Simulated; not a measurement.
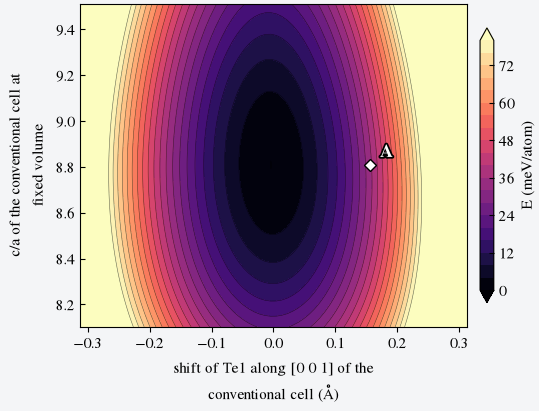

Te4Pt3 (R-3m, No. 166; 7 atoms in the cell). The energy is mapped over a free internal coordinate and the cell. First axis: shift of Te1 along [0 0 1] of the conventional cell, Cartesian (0 0 1), its symmetry partners moved as symmetry demands (measured in the relaxed cell). Second axis: c/a of the conventional cell at fixed volume. Nothing is relaxed (all other coordinates fixed). Grid: 5 × 5 points. Points are written as (first, second). All energies are given in meV/atom relative to the lowest grid point. Level of theory: DFT PBEsol, scalar-relativistic, plane waves, PAW. Settings: cutoff 420 eV, k-mesh 12×12×12, gaussian smearing 0.15 eV, no spin polarisation.

In the figure: filled contours, one colour for all values above the top of the scale, the point A. Between grid points the surface is interpolated.

### Is A at rest? If not, where is it pushed?

A, at (0.157 Å, 8.807), is not a stationary point. The computed force is 460 meV/atom for each Å towards smaller values of the first coordinate and 7.6 meV/atom for each unit towards smaller values of the second coordinate.

PAW datasets: the set soft_1.

Timing: the run behind this (7 atoms in its input) needed 24 min of wall time on 4 threads of Arm Neoverse N1. Launch command: `dft run input.yaml --threads 4 --pin off --max-ram 8192MiB --backend cpu --events-out ev --progress --plain --runs-dir out`. The host was shared, and the program was a development build.
